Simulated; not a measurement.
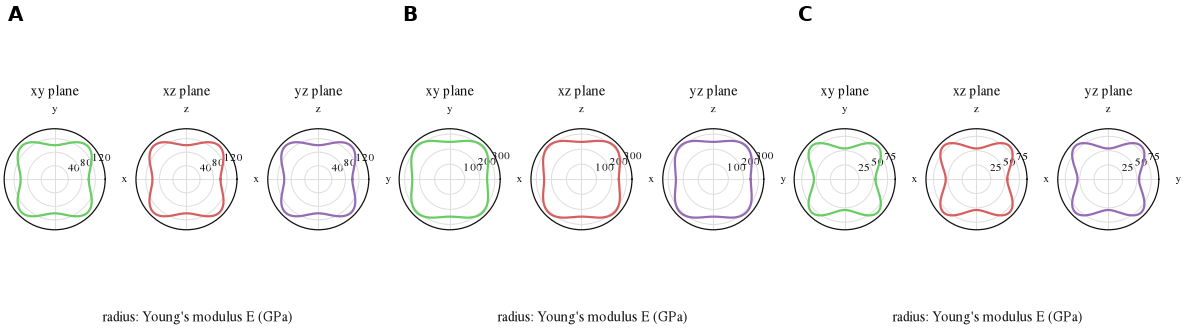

Each panel shows the Young's modulus as a function of direction in the xy, xz and yz planes for one of these solids: GaP, F-43m (No. 216), 20.2 Å³/atom; MgO, Fm-3m (No. 225), 9.2 Å³/atom; ZnSe, F-43m (No. 216), 22.8 Å³/atom.

How it was computed, with an electronic-structure code: all-electron LAPW DFT, no spin polarisation; elastic constants in Voigt order on the axes of the given cell. Level: LDA.

### Match the panels to the solids.

A is GaP (E along x, y, z: 101, 101, 101 GPa); B is MgO (E along x, y, z: 248, 248, 248 GPa); C is ZnSe (E along x, y, z: 53.7, 53.7, 53.7 GPa).

For MgO, limits of the calculation: cell stressed by over 3 GPa.

For ZnSe, limits of the calculation: cell stressed by over 3 GPa.

Time and hardware: 3 timed runs behind this (LDA elastic-constant) took 22 s to 2.6 min of wall time each, on one thread of Arm Neoverse V2 or Intel Xeon at 2.5 GHz (Skylake/Cascade Lake). Shared hosts; development build.
